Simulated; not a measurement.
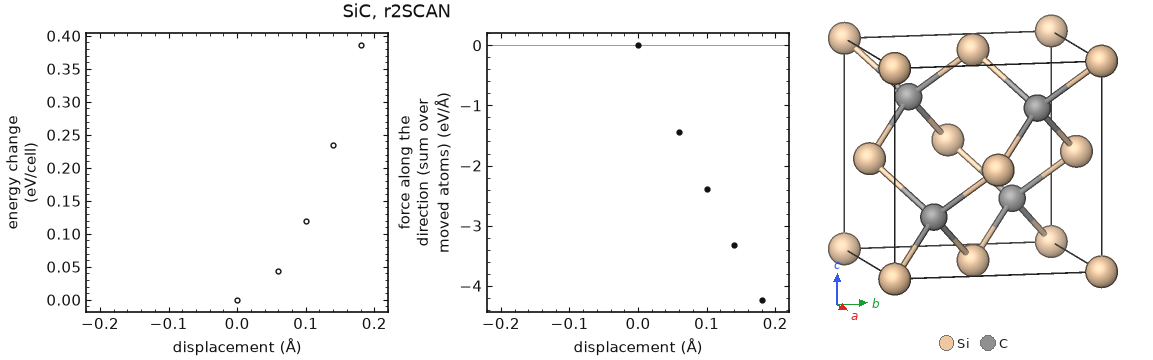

The plot gives the computed energy change and force along the direction (sum over moved atoms) against displacement for SiC, space group F-43m (No. 216). The cell is drawn beside the plot.

The given structure:
```
CELL_PARAMETERS angstrom
4.35629 0.00000 0.00000
0.00000 -4.35629 0.00000
0.00000 0.00000 -4.35629
ATOMIC_POSITIONS crystal
Si 0.00000 0.00000 0.00000
Si 0.50000 0.50000 0.00000
Si 0.50000 0.00000 0.50000
Si 0.00000 0.50000 0.50000
C 0.75000 0.75000 0.75000
C 0.25000 0.25000 0.75000
C 0.25000 0.75000 0.25000
C 0.75000 0.25000 0.25000
```

Method: one atom of a crystal moved along a line, all else fixed, by plane-wave density functional theory with PAW datasets, free energies less that of the undisturbed cell; scalar-relativistic. Level: r2SCAN, no spin polarisation.

- wave cutoff: 500 eV
- k mesh: 6×6×6
- occupations: Gaussian
- smearing width: 0.05 eV
- k shift: (0, 0, 0) (mesh steps)
- start: relaxed
- moved atom: 5
- direction: (0, 0, 1) (Cartesian unit vector)

The points at displacement −0.16, −0.08, 0.04, 0.12 and 0.2 follow from computed ones by symmetry.

The points at displacement −0.20 Å, −0.16 Å, −0.12 Å, −0.08 Å, −0.04 Å, 0.04 Å, 0.08 Å, 0.12 Å, 0.16 Å and 0.20 Å are left out of the plot. What values does the calculation give there?

| displacement (Å) | energy change (eV/cell) | force along the direction (sum over moved atoms) (eV/Å) |
| --- | --- | --- |
| −0.20 | 0.4747 | 4.68 |
| −0.16 | 0.3054 | 3.78 |
| −0.12 | 0.1725 | 2.86 |
| −0.08 | 0.0769 | 1.92 |
| −0.04 | 0.0193 | 0.96 |
| 0.04 | 0.0193 | −0.96 |
| 0.08 | 0.0769 | −1.92 |
| 0.12 | 0.1725 | −2.86 |
| 0.16 | 0.3054 | −3.78 |
| 0.20 | 0.4747 | −4.68 |

Cost: 10 of the runs behind this (r2SCAN single point; inputs of 8 atoms) needed 10 to 29 s of wall time each (median 24 s), on one thread of Intel Xeon Platinum 8259CL (Skylake/Cascade Lake). Launch command: `dft run input.yaml --threads 1 --pin off --max-ram 2560MiB --backend cpu --events-out ev --progress --plain --runs-dir out`. The hosts were shared, so the times are rough. The program was a development build.
